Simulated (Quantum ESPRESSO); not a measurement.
# Mo (Im-3m) in Quantum ESPRESSO: equation of state, part 2 of 2

Quantum ESPRESSO 7.5.

## Step 4: Single point, PBE, 15.57 Å³/atom

pw.in

```
&CONTROL
  calculation = 'scf'
  prefix = 'pwscf'
  outdir = './tmp'
  pseudo_dir = './pseudo'
  tprnfor = .true.
  tstress = .true.
  disk_io = 'nowf'
/
&SYSTEM
  ibrav = 0
  nat = 1
  ntyp = 1
  ecutwfc = 60
  nbnd = 13
  occupations = 'smearing'
  smearing = 'fd'
  degauss = 0.00367493
/
&ELECTRONS
  conv_thr = 2d-10
  electron_maxstep = 120
  mixing_beta = 0.5
/
ATOMIC_SPECIES
Mo    95.9500 Mo_ONCV_PBE-1.0.oncvpsp.upf
CELL_PARAMETERS angstrom
  -1.5731790612    1.5731790612    1.5731790612
   1.5731790612   -1.5731790612    1.5731790612
   1.5731790612    1.5731790612   -1.5731790612
ATOMIC_POSITIONS crystal
Mo     0.0000000000    0.0000000000    0.0000000000
K_POINTS automatic
12 12 12 0 0 0
```

Potentials or basis: SSSP 1.3 efficiency PBE.

Started as:

```
> OMP_NUM_THREADS=1 pw.x -in pw.in > pw.out
```

pw.out:

```text
This program is part of the open-source Quantum ESPRESSO suite
     for quantum simulation of materials; please cite
[... 6 lines left out ...]
     using ibrav=0 with symmetry is DISCOURAGED, use correct ibrav instead

     Subspace diagonalization in iterative solution of the eigenvalue problem:
     a serial algorithm will be used

     G-vector sticks info
     --------------------
     sticks:   dense  smooth     PW     G-vecs:    dense   smooth      PW
     Sum         475     475    181                 6603     6603    1553

     Using Slab Decomposition

     bravais-lattice index     =            0
     lattice parameter (alat)  =       5.1492  a.u.
     unit-cell volume          =     105.0972 (a.u.)^3
     number of atoms/cell      =            1
     number of atomic types    =            1
     number of electrons       =        14.00
     number of Kohn-Sham states=           13
     kinetic-energy cutoff     =      60.0000  Ry
     charge density cutoff     =     240.0000  Ry
     scf convergence threshold =      2.0E-10
     mixing beta               =       0.5000
     number of iterations used =            8  plain     mixing
     Exchange-correlation= PBE
                           (   1   4   3   4   0   0   0)

     celldm(1)=   5.149175  celldm(2)=   0.000000  celldm(3)=   0.000000
     celldm(4)=   0.000000  celldm(5)=   0.000000  celldm(6)=   0.000000

     crystal axes: (cart. coord. in units of alat)
               a(1) = (  -0.577350   0.577350   0.577350 )
               a(2) = (   0.577350  -0.577350   0.577350 )
[... 101 lines left out ...]
        k(   71) = (  -0.8660254  -0.0721688  -0.0721688), wk =   0.0138889
        k(   72) = (  -0.8660254  -0.8660254  -0.8660254), wk =   0.0011574

     Dense  grid:     6603 G-vectors     FFT dimensions: (  25,  25,  25)

     Initial potential from superposition of free atoms

     starting charge      13.9990, renormalised to      14.0000
     Starting wfcs are   10 randomized atomic wfcs +    3 random wfcs

     Self-consistent Calculation

     iteration #  1     ecut=    60.00 Ry     beta= 0.50
     Davidson diagonalization with overlap
     ethr =  1.00E-02,  avg # of iterations =  3.4

     Threshold (ethr) on eigenvalues was too large:
     Diagonalizing with lowered threshold

     Davidson diagonalization with overlap
     ethr =  2.49E-04,  avg # of iterations =  1.5

     total energy              =    -137.14202492 Ry
     estimated scf accuracy    <       0.03594746 Ry
[... 43 lines left out ...]
     iteration #  8     ecut=    60.00 Ry     beta= 0.50
     Davidson diagonalization with overlap
     ethr =  1.12E-11,  avg # of iterations =  2.0

     End of self-consistent calculation

          k = 0.0000 0.0000 0.0000 (   791 PWs)   bands (ev):

   -39.9090 -13.1761 -13.1761 -13.1761  14.1193  19.9888  19.9888  19.9888
    23.0275  23.0275  36.4844  36.4844  36.4844
[... 353 lines left out ...]
   -39.4519 -14.1516 -14.1516 -14.1516  15.8849  15.8849  25.3541  25.3541
    25.3541  30.5236  30.5236  30.5236  41.1126

     the Fermi energy is    21.3182 ev

!    total energy              =    -137.14684301 Ry
     estimated scf accuracy    <          6.5E-12 Ry
     smearing contrib. (-TS)   =      -0.00017900 Ry
     internal energy E=F+TS    =    -137.14666400 Ry

     The total energy is F=E-TS. E is the sum of the following terms:
     one-electron contribution =     -19.69821130 Ry
     hartree contribution      =      18.17527845 Ry
     xc contribution           =     -15.65751336 Ry
     ewald contribution        =    -119.96621779 Ry

     convergence has been achieved in   8 iterations

     Forces acting on atoms (cartesian axes, Ry/au):

     atom    1 type  1   force =     0.00000000    0.00000000    0.00000000

     Total force =     0.000000     Total SCF correction =     0.000000

     Computing stress (Cartesian axis) and pressure

          total   stress  (Ry/bohr**3)                   (kbar)     P=       33.06
   0.00022476  -0.00000000   0.00000000           33.06       -0.00        0.00
  -0.00000000   0.00022476  -0.00000000           -0.00       33.06       -0.00
  -0.00000000  -0.00000000   0.00022476           -0.00       -0.00       33.06

=------------------------------------------------------------------------------=
   JOB DONE.
=------------------------------------------------------------------------------=
```

What came out:

- Free energy: -1865.9779 eV
- Pressure: 3.3 GPa
- Band gap on the k mesh: none (metal or under the smearing width)

## Step 5: Single point, PBE, 15.89 Å³/atom

pw.in: that of step 4 with these lines changed.

```diff
@@ -27,5 +27,5 @@
 CELL_PARAMETERS angstrom
-  -1.5731790612    1.5731790612    1.5731790612
-   1.5731790612   -1.5731790612    1.5731790612
-   1.5731790612    1.5731790612   -1.5731790612
+  -1.5838089719    1.5838089719    1.5838089719
+   1.5838089719   -1.5838089719    1.5838089719
+   1.5838089719    1.5838089719   -1.5838089719
 ATOMIC_POSITIONS crystal
```

Started as:

```
> OMP_NUM_THREADS=1 pw.x -in pw.in > pw.out
```

Results (log left out):

| Quantity | Value |
| --- | --- |
| Free energy | -1865.9792 eV |
| Pressure | -2.0 GPa |
| Band gap on the k mesh | none (metal or under the smearing width) |

## Step 6: Single point, PBE, 16.21 Å³/atom

pw.in: that of step 5 with these lines changed.

```diff
@@ -27,5 +27,5 @@
 CELL_PARAMETERS angstrom
-  -1.5838089719    1.5838089719    1.5838089719
-   1.5838089719   -1.5838089719    1.5838089719
-   1.5838089719    1.5838089719   -1.5838089719
+  -1.5942980787    1.5942980787    1.5942980787
+   1.5942980787   -1.5942980787    1.5942980787
+   1.5942980787    1.5942980787   -1.5942980787
 ATOMIC_POSITIONS crystal
```

Potentials or basis: SSSP 1.3 efficiency PBE.

Started as:

```
> OMP_NUM_THREADS=1 pw.x -in pw.in > pw.out
```

Results (log left out):

```
Free energy            : -1865.9704 eV
Pressure               : -6.9 GPa
Band gap on the k mesh : none (metal or under the smearing width)
```

## Step 7: Single point, PBE, 16.53 Å³/atom

pw.in: that of step 6 with these lines changed.

```diff
@@ -27,5 +27,5 @@
 CELL_PARAMETERS angstrom
-  -1.5942980787    1.5942980787    1.5942980787
-   1.5942980787   -1.5942980787    1.5942980787
-   1.5942980787    1.5942980787   -1.5942980787
+  -1.6046509537    1.6046509537    1.6046509537
+   1.6046509537   -1.6046509537    1.6046509537
+   1.6046509537    1.6046509537   -1.6046509537
 ATOMIC_POSITIONS crystal
```

Started as:

```
> OMP_NUM_THREADS=1 pw.x -in pw.in > pw.out
```

The run converged. Its results:

```yaml
Free_energy: -1865.9525 eV
Pressure: -11.2 GPa
Band_gap_on_the_k_mesh: none (metal or under the smearing width)
```

## Step 8: Single point, PBE, 16.85 Å³/atom

pw.in: that of step 7 with these lines changed.

```diff
@@ -27,5 +27,5 @@
 CELL_PARAMETERS angstrom
-  -1.6046509537    1.6046509537    1.6046509537
-   1.6046509537   -1.6046509537    1.6046509537
-   1.6046509537    1.6046509537   -1.6046509537
+  -1.6148719360    1.6148719360    1.6148719360
+   1.6148719360   -1.6148719360    1.6148719360
+   1.6148719360    1.6148719360   -1.6148719360
 ATOMIC_POSITIONS crystal
```

Started as:

```
> OMP_NUM_THREADS=1 pw.x -in pw.in > pw.out
```

The run converged. Its results:

```
Free energy            : -1865.9265 eV
Pressure               : -15.1 GPa
Band gap on the k mesh : none (metal or under the smearing width)
```

## Step 9: Equation of state, PBE

Potentials or basis: SSSP 1.3 efficiency PBE.

This step only gathers the single runs of the series.

What came out:

```
Equilibrium volume                      : 15.77 Å³/atom
Bulk modulus                            : 262 GPa
Pressure derivative of the bulk modulus : 4.3
```

Energy against volume, from the lowest point:
| volume (Å³/atom) | energy (meV/atom) |
| --- | --- |
| 14.938 | 38.82 |
| 15.256 | 13.82 |
| 15.574 | 1.30 |
| 15.892 | 0.00 |
| 16.209 | 8.77 |
| 16.527 | 26.62 |
| 16.845 | 52.63 |

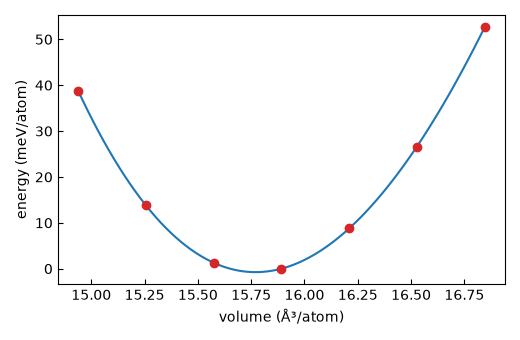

Energy against volume with the fitted curve.

PBE usually gives volumes a little too large and moduli too small. Zero-point motion and thermal expansion aren't in these numbers.
